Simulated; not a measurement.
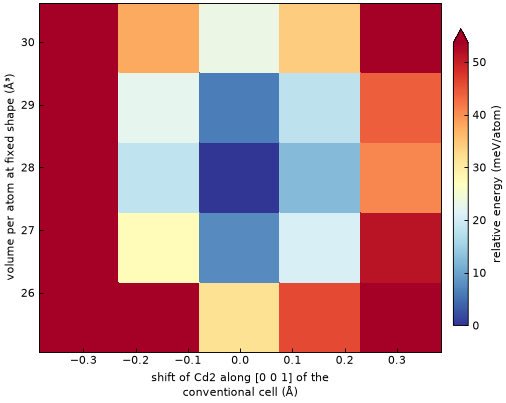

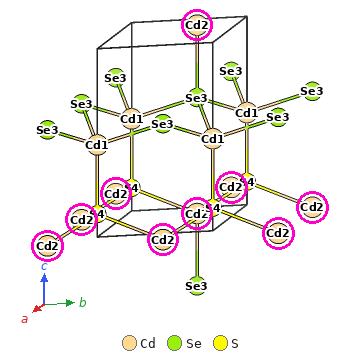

Energy landscape of Cd2SeS (P3m1, No. 156; 4 atoms in the cell). 
- The energy is mapped over a free internal coordinate and the cell.
- The first coordinate is: shift of Cd2 along [0 0 1] of the conventional cell, Cartesian (0 0 1), its symmetry partners moved as symmetry demands (measured in the relaxed cell); the second: volume per atom at fixed shape.
- Nothing is relaxed (all other coordinates fixed).
- The grid has 5 × 5 points.
- Points are written as (first, second).
- Energies: meV/atom, counted from the lowest grid point.
- Method: DFT PBE, scalar-relativistic, plane waves, PAW. Settings: cutoff 420 eV, k-mesh 9×9×4 in the order of the run's cell vectors, gaussian smearing 0.05 eV, no spin polarisation.

Drawn: one coloured cell a grid point, one colour for all values above the top of the scale. The second picture is the structure at the lowest point

### Describe this landscape.

The lowest grid point is at (0.000 Å, 27.85 Å³). No other kind of well shows on this grid. The highest grid point, (−0.308 Å, 25.62 Å³), lies 141 meV/atom above the lowest. Round the minimum the two coordinates are nearly uncoupled.

Each point was launched as `dft run input.yaml --threads 1 --pin off --max-ram 2048MiB --backend cpu --events-out ev --progress --plain --runs-dir out`. The whole map (25 points run) took 13 min on 1 thread of Arm Neoverse N1 (shared host).
